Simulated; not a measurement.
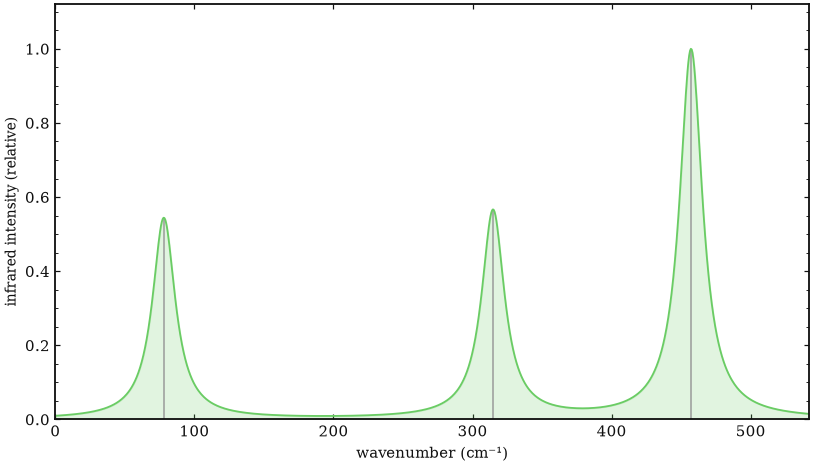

The picture above shows the infrared spectrum of the zone-centre phonons for HfO₂, space group P4_2/nmc (No. 137). Lines are broadened by Lorentzians of 20 cm⁻¹ full width; the spectrum is scaled to its strongest line. These are zero-field (TO) frequencies; inactive modes don't show.

The given structure:
```cif
data_structure
_symmetry_space_group_name_H-M 'P 1'
_symmetry_Int_Tables_number 1
_cell_length_a 3.5671
_cell_length_b 3.5671
_cell_length_c 5.1661
_cell_angle_alpha 90.000
_cell_angle_beta 90.000
_cell_angle_gamma 90.000
_cell_volume 65.73
loop_
_atom_site_label
_atom_site_type_symbol
_atom_site_fract_x
_atom_site_fract_y
_atom_site_fract_z
_atom_site_occupancy
Hf1 Hf 0.50000 0.50000 0.50000 1
Hf2 Hf 0.00000 0.00000 0.00000 1
O1 O 0.00000 0.50000 0.70010 1
O2 O 0.50000 0.00000 0.79990 1
O3 O 0.50000 0.00000 0.29990 1
O4 O 0.00000 0.50000 0.20010 1
```

Calculation: perturbation theory at the zone centre of a relaxed insulator, optical modes (intensities summed over a level), dielectric tensors and Born charges, a negative frequency is imaginary, spin-unpolarised plane waves. Level: PBEsol.

- periodic directions: 3
- potentials: PAW
- wave cutoff: 420 eV
- k mesh: 6×6×4

Q: Which are the strongest infrared lines?

A: The strongest infrared line is at 457.1 cm⁻¹, followed by 314.7 (56 % of it) and 78.0 (54 % of it).

Cost: the PBEsol phonon run behind this needed 69 s of wall time on 4 threads of Arm Neoverse V2, with a peak memory of 1.2 GiB. Command: `dft run input.yaml --threads 4 --pin off --max-ram 5529MiB --backend cpu --events-out ev --progress --plain --runs-dir out`. The host was shared, so the time is rough. The program was a development build.
